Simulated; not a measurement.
```
Hf O
1.0
     5.29380   -5.06923   -5.10096
    -5.29380   -5.06923    5.10096
    -5.29380    5.06923   -5.10096
Hf O
15 32
Direct
  0.23786 0.35348 0.85455
  0.24694 0.85072 0.36480
  0.74635 0.84982 0.86565
  0.48945 0.13115 0.89500
  0.98816 0.12348 0.38786
  0.99426 0.63527 0.89648
  0.49547 0.63428 0.39660
  0.51490 0.87604 0.11836
  0.01295 0.86829 0.62009
  0.02412 0.37760 0.11451
  0.51873 0.37325 0.60674
  0.27440 0.66011 0.65811
  0.75224 0.64466 0.13687
  0.76031 0.15664 0.63300
  0.27161 0.15722 0.14931
  0.77028 0.26723 0.08724
  0.27189 0.27389 0.62124
  0.27458 0.77398 0.12994
  0.77322 0.77620 0.62688
  0.52075 0.39597 0.98630
  0.08355 0.39062 0.56571
  0.02556 0.90181 0.99029
  0.52366 0.90022 0.49280
  0.52718 0.90353 0.88520
  0.02277 0.89895 0.39032
  0.02330 0.40327 0.88254
  0.50162 0.40274 0.38560
  0.27516 0.89087 0.62544
  0.77226 0.88452 0.11975
  0.77056 0.39368 0.63586
  0.27251 0.38977 0.11561
  0.23153 0.10332 0.87007
  0.73760 0.09244 0.37231
  0.73371 0.60029 0.87282
  0.23214 0.59619 0.37818
  0.45693 0.08385 0.11078
  0.97712 0.10384 0.63841
  0.98476 0.61646 0.13691
  0.48818 0.61829 0.64371
  0.36630 0.61232 0.89208
  0.86982 0.61997 0.37383
  0.83924 0.10506 0.87459
  0.33438 0.09804 0.37165
  0.09773 0.71624 0.74432
  0.60127 0.71933 0.25029
  0.57814 0.20654 0.72513
  0.08369 0.21805 0.23857
```

Spin-polarised.

Method: DFT PBE, scalar-relativistic, plane waves, PAW.

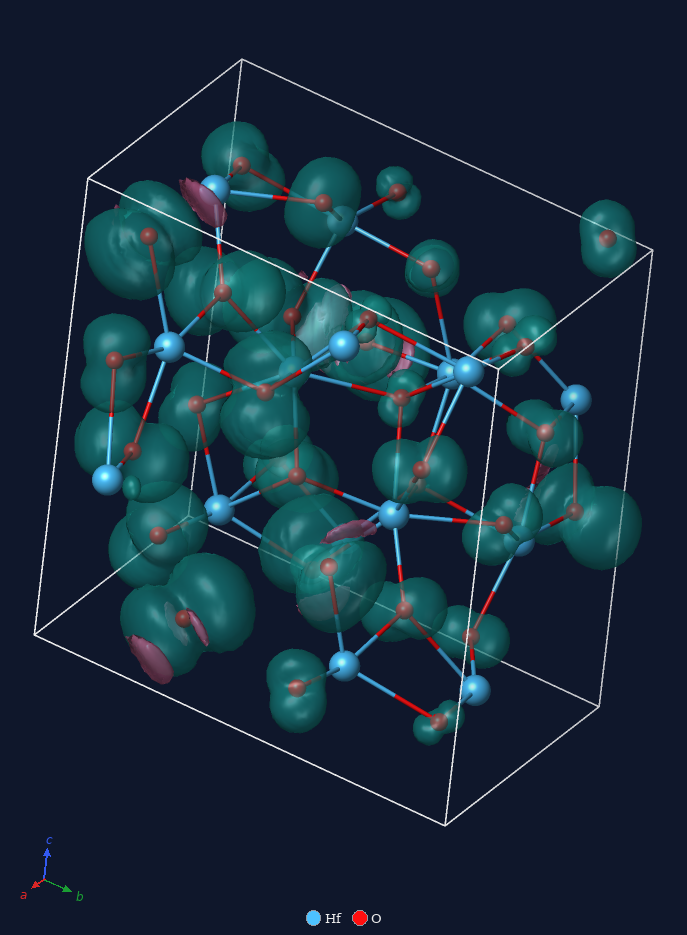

Hf₁₅O₃₂ (cell with a defect). Isosurfaces of the magnetisation density (up minus down) at +0.006 (teal) and −0.006 e/Å³ (pink), seen slightly off an axis. Sticks mark near contacts.

### Where is the spin, and how is it ordered?

The largest spin moments sit on O: +0.7 μB and +0.4 μB (×4) in one cell of 47 atoms, with smaller moments on other sites: O (up to +0.21 μB): parallel main moments (a ferromagnetic arrangement) in this solution. The cell of the calculation (47 atoms) carries 4.0 μB of net spin moment.

The PBE relaxation behind this (47 atoms in its input) took 36 min on 4 threads of Arm Neoverse V1, with a peak memory of 4 GiB. Launch command: `dft run input.yaml --threads 4 --pin off --max-ram 10240MiB --backend cpu --events-out ev --progress --plain --runs-dir out`. The host was shared with other jobs. The program was a development build.
